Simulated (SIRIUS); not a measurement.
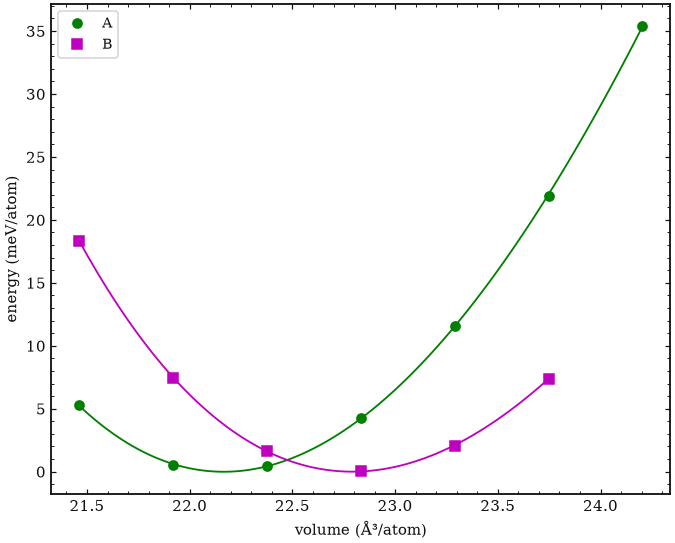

The figure compares two calculations of the energy against volume, each curve from its own zero. The first is for Ge, space group P6_3/mmc (No. 194).

The cell holds 4 atoms.

How it was computed, with SIRIUS 7.12.0: all-electron LAPW DFT, no spin polarisation; energies at scaled volumes of the given cell, shape and fractions fixed, counted from the fit's minimum, third-order Birch-Murnaghan fit. Level: LDA.

```
         setting                                                              value
          k mesh                                                              8×8×4
     occupations                                                        Fermi–Dirac
  smearing width                                                            0.05 eV
      potentials                                               all electron FP LAPW
program settings  basis apw+lo standard, gk cutoff 3.77 1/bohr, pw cutoff 20 1/bohr
```

In the second, the level changes from LDA to PBEsol.

### Which of A and B is the second calculation, and what did the change do?

B. The equilibrium volume rises from 22.16 to 22.79 Å³/atom (+2.8 %) and the bulk modulus falls from 71.0 to 65.3 GPa (−8.0 %).

For both, limits of the calculation: the atomic fractions, and in a volume scan the shape, are frozen while scaling, which makes layered, chain and framework solids too stiff.

V0 and the bulk modulus come from third-order Birch–Murnaghan fits.

Wall time of the runs with 4 atoms in the input: LDA equation of state, 30 min on one thread of Arm Neoverse V1; PBEsol equation of state, 39 min on one thread of Intel Xeon at 2.5 GHz (Skylake/Cascade Lake). The times give a sense of scale, and aren't a controlled comparison. The hosts were shared with other jobs.
